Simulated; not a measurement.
The cell below is AlGaAs2 (P3m1). Source of the atomic positions: the end point of a relaxation with DFT PBE, scalar-relativistic, plane waves, PAW.

```xyz
16
Lattice="4.0460 0.0000 0.0000 -2.0230 3.5039 0.0000 0.0000 0.0000 26.6310" Properties=species:S:1:pos:R:3 pbc="T T T"
Al    0.0000    2.3360    0.0149
Al    2.0230    1.1680    3.3362
As    0.0000    2.3360    2.5046
As    2.0230    1.1680    5.8246
Al    0.0000    2.3360    6.6561
Al    2.0230    1.1680    9.9733
As    0.0000    2.3360    9.1443
As    2.0230    1.1680   12.4641
Ga    0.0000    2.3360   13.3121
Ga    2.0230    1.1680   16.6475
As    0.0000    2.3360   15.8071
As    2.0230    1.1680   19.1442
Ga    0.0000    2.3360   19.9855
Ga    2.0230    1.1680   23.3254
As    0.0000    2.3360   22.4823
As    2.0230    1.1680   25.8214
```

Hard-sphere model; covalent radii (Cordero): Al 1.21 Å, As 1.19 Å, Ga 1.22 Å.

Find the largest hole by geometry, and further ones that a grid search gives (radius above 0.15 Å; smaller ones may be missed, and maxima closer than 0.25 Å are merged).

```json
{"hole": "V1", "site": "1a", "x, y, z": "0.000, 0.000, 0.422", "radius (Å)": "1.45", "nearest atoms": "3 As + 3 Al (then 3 Ga)", "shape": "trigonal prismatic"}
{"hole": "V2", "site": "1a", "x, y, z": "0.000, 0.000, 0.048", "radius (Å)": "1.45", "nearest atoms": "3 Al + 3 As (then 3 Al + 3 As)", "shape": "trigonal prismatic"}
{"hole": "V3", "site": "1a", "x, y, z": "0.000, 0.000, 0.173", "radius (Å)": "1.45", "nearest atoms": "3 As + 3 Al (then 3 Al)", "shape": "trigonal prismatic"}
{"hole": "V4", "site": "1a", "x, y, z": "0.000, 0.000, 0.297", "radius (Å)": "1.45", "nearest atoms": "3 As + 3 Al (then 3 Al)", "shape": "trigonal prismatic"}
{"hole": "V5", "site": "1a", "x, y, z": "0.000, 0.000, 0.799", "radius (Å)": "1.44", "nearest atoms": "3 Ga + 3 As (then 3 Ga)", "shape": "trigonal prismatic"}
```

Nearest atoms are those whose sphere lies within 0.15 Å of the hole's sphere; in brackets, those within 0.5 Å. The largest sphere that fits anywhere has a diameter of 2.89 Å; the largest that can travel through the crystal, about 2.2 Å.

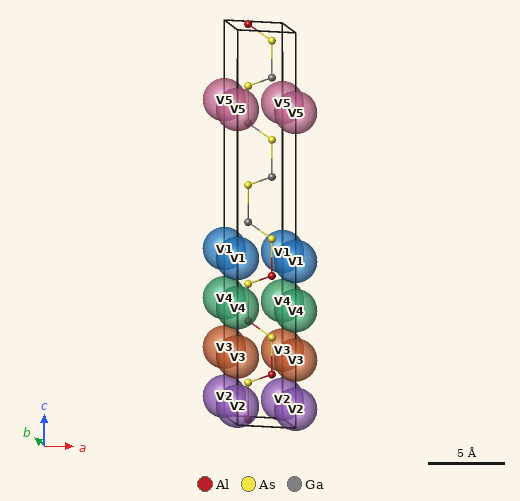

Translucent spheres (V1, V2, V3, V4, V5) fill the 5 holes listed first by a grid search for holes with a radius above 0.15 Å (the largest is sure; smaller ones may be missed, and maxima closer than 0.25 Å are merged) at their true size; atoms are drawn smaller than their model radii. View from a free direction.

A run of the PBE cell relaxation behind this (16 atoms in its input) took 3 min of wall time on 4 threads of AMD EPYC 7R43 (Zen 3), with a peak memory of 2 GiB. Command: `dft run input.yaml --threads 4 --pin off --max-ram 12288MiB --backend cpu --events-out ev --progress --plain --runs-dir out`. The host was shared with other jobs. The program was a development build.
